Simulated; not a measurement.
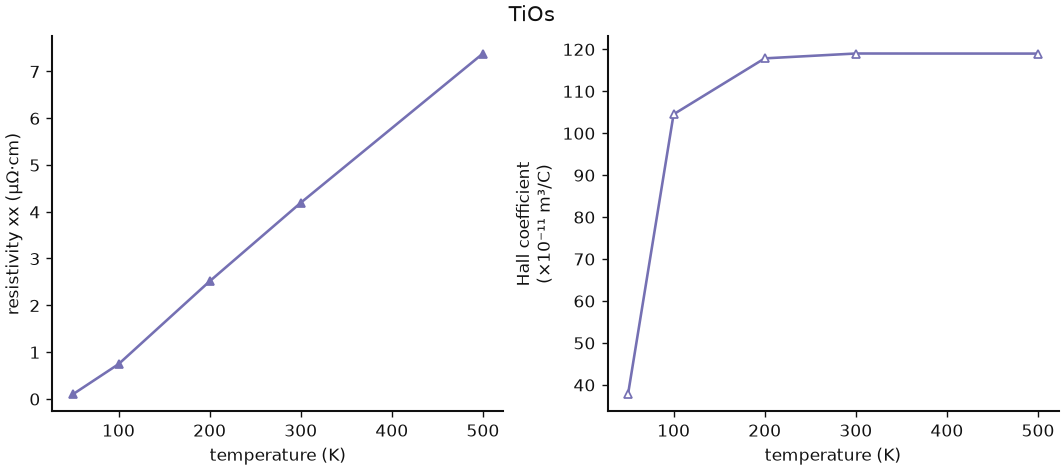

Plotted: resistivity xx and Hall coefficient against temperature for TiOs, space group Pm-3m (No. 221).

Starting cell:
```
Ti Os
1.0
     3.09454    0.00000    0.00000
     0.00000    3.09454    0.00000
     0.00000    0.00000    3.09454
Ti Os
1 1
Cartesian
  1.5473 1.5473 1.5473
  0.0000 0.0000 0.0000
```

Calculation: plane-wave density functional theory, PAW datasets, Methfessel-Paxton smearing 0.2 eV: resistivity and Hall coefficient from the Boltzmann equation with scattering by harmonic phonons alone, displaced supercell. Level: PBE, no spin polarisation.

- PAW set: soft_2
- wave cutoff: 420 eV
- k mesh: 12×12×12
- supercell: (2, 2, 2)
- fine mesh: 24×24×24

The resistivity zz equals the resistivity xx.

Q: What does the resistivity xx do across the range?

A: It rises from 0.098 μΩ·cm at temperature 50 K to 7.381 μΩ·cm at 500 K.

Q: What does the Hall coefficient do across the range?

A: It rises from 37.73 ×10⁻¹¹ m³/C at temperature 50 K to 118.94 ×10⁻¹¹ m³/C at 500 K.

Limits of the calculation: no spin-orbit coupling, which matters for these elements; not converged in the fine mesh; small supercell, couplings not converged in it.

The computed values:

| temperature (K) | resistivity xx (μΩ·cm) | Hall coefficient (×10⁻¹¹ m³/C) |
| --- | --- | --- |
| 50 | 0.098 | 37.73 |
| 100 | 0.741 | 104.47 |
| 200 | 2.512 | 117.80 |
| 300 | 4.190 | 118.96 |
| 500 | 7.381 | 118.94 |

Cost: the PBE phonon run behind this took 60 s on 8 threads of Arm Neoverse V1, with a peak memory of 2.6 GiB. Launch command: `dft run input.yaml --threads 8 --pin off --max-ram 15360MiB --backend cpu --events-out ev --progress --plain --runs-dir out`. The host was shared, and the program was a development build.
